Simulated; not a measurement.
Take the following structure.

```
CELL_PARAMETERS angstrom
11.63690 0.00000 0.00000
0.00000 3.15180 0.00000
-1.41887 0.00000 5.61861
ATOMIC_POSITIONS crystal
Ga 0.15877 0.50000 0.31301
Ga 0.34123 0.00000 0.68699
Ga 0.09225 0.00000 0.79957
Ga 0.40775 0.50000 0.20043
O 0.49204 0.00000 0.25057
O 0.00796 0.50000 0.74943
O 0.17093 0.00000 0.55876
O 0.32907 0.50000 0.44124
O 0.33332 0.50000 0.88505
O 0.16668 0.00000 0.11495
Ga 0.65877 0.00000 0.31301
Ga 0.84123 0.50000 0.68699
Ga 0.59225 0.50000 0.79957
Ga 0.90775 0.00000 0.20043
O 0.99204 0.50000 0.25057
O 0.50796 0.00000 0.74943
O 0.67093 0.50000 0.55876
O 0.82907 0.00000 0.44124
O 0.83332 0.00000 0.88505
O 0.66668 0.50000 0.11495
```

### Before looking at a picture, describe the arrangement of atoms.

It has the composition Ga2O3. Symmetry: C2/m (No. 12), base-centred monoclinic lattice. Atoms per cell: 20 (8 Ga, 12 O). Ga takes two kinds of site: 4i with six O in a distorted octahedral arrangement at 1.88 to 2.11 Å; 4i with four O in a distorted tetrahedral arrangement at 1.82 to 1.85 Å. O takes three kinds of site: 4i with three Ga in a trigonal planar arrangement at 1.84 to 1.88 Å; 4i with four Ga in a distorted tetrahedral arrangement at 1.85 to 2.11 Å; 4i with three Ga at 1.82 to 1.96 Å. The bonds build a three-dimensional framework.

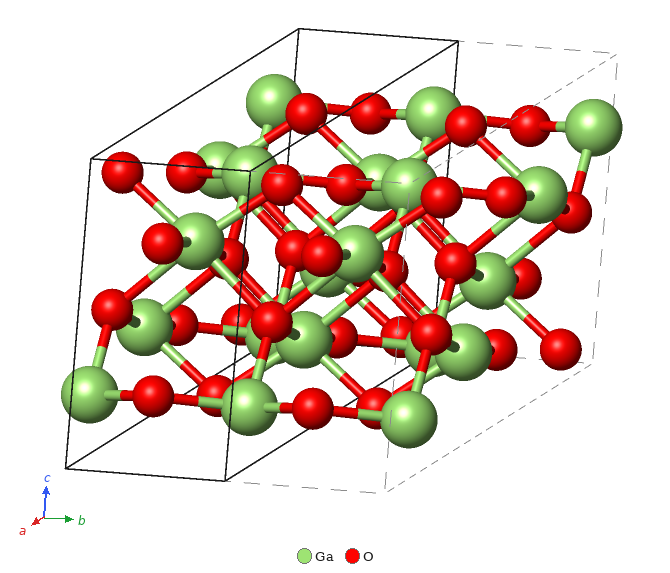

Structure drawing (ball-and-stick), viewed slightly off an axis. A block of 1×2×1 cells is shown, with one conventional unit cell in solid outline. Colours: gallium green, oxygen red.

It goes back to a structure based on an entry of the Materials Project. The cell was then strained or its atoms displaced on purpose. It was the input of a calculation with the program.

Cost: the LDA single point behind this (10 atoms in its input) needed 27 s of wall time on 8 threads of Intel Xeon at 2.1 GHz (Emerald Rapids), with a peak memory of 0.87 GiB. Command: `dft run input.yaml --threads 8 --pin off --max-ram 20480MiB --backend cpu --events-out ev --progress --plain --runs-dir out`. The host was shared, and the program was a development build.
